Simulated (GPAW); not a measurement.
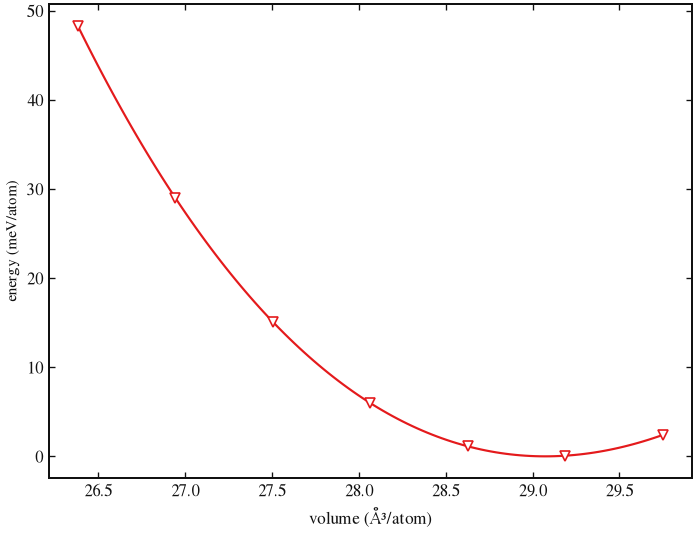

Plotted: energy against volume for HgSe, space group F-43m (No. 216).

Starting cell:
```
CELL_PARAMETERS angstrom
0.00000 3.03900 3.03900
3.03900 0.00000 3.03900
3.03900 3.03900 0.00000
ATOMIC_POSITIONS crystal
Hg 0.00000 0.00000 0.00000
Se 0.75000 0.75000 0.75000
```

Method: PAW DFT in plane waves, on a grid or in atomic orbitals, no spin polarisation; energies at scaled volumes of the given cell, shape and fractions fixed, counted from the fit's minimum, third-order Birch-Murnaghan fit (GPAW 26.7.0). Level: PBEsol.

```json
{"setting": "k mesh", "value": "6×6×6"}
{"setting": "occupations", "value": "Fermi–Dirac"}
{"setting": "smearing width", "value": "0.05 eV"}
{"setting": "potentials", "value": "PAW data sets made by gpaw setup for the functional"}
{"setting": "wave cutoff", "value": "600 eV"}
{"setting": "program settings", "value": "basis pw"}
```

This calculation gives: equilibrium volume 29.07 Å³/atom and bulk modulus 51.2 GPa.

Now Hg is replaced by Zn on all its sites, which gives ZnSe in the same structure. The second calculation uses k mesh 7×7×7. How do these quantities change?

The equilibrium volume falls from 29.07 to 22.35 Å³/atom (−23 %) and the bulk modulus rises from 51.2 to 65.4 GPa (+28 %).

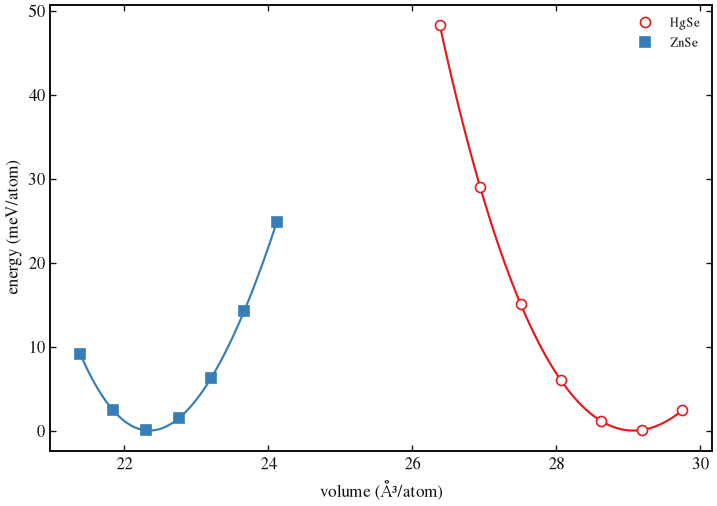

The two results together.

For HgSe, limits of the calculation: spin-orbit coupling left out, heavy elements.

V0 and the bulk modulus come from third-order Birch–Murnaghan fits.

Of two timed runs behind this (PBEsol equation of state; inputs of 2 atoms), the shorter took 75 s of wall time and the longer 93 s, on one thread of Arm Neoverse V1. The hosts were shared with other jobs.
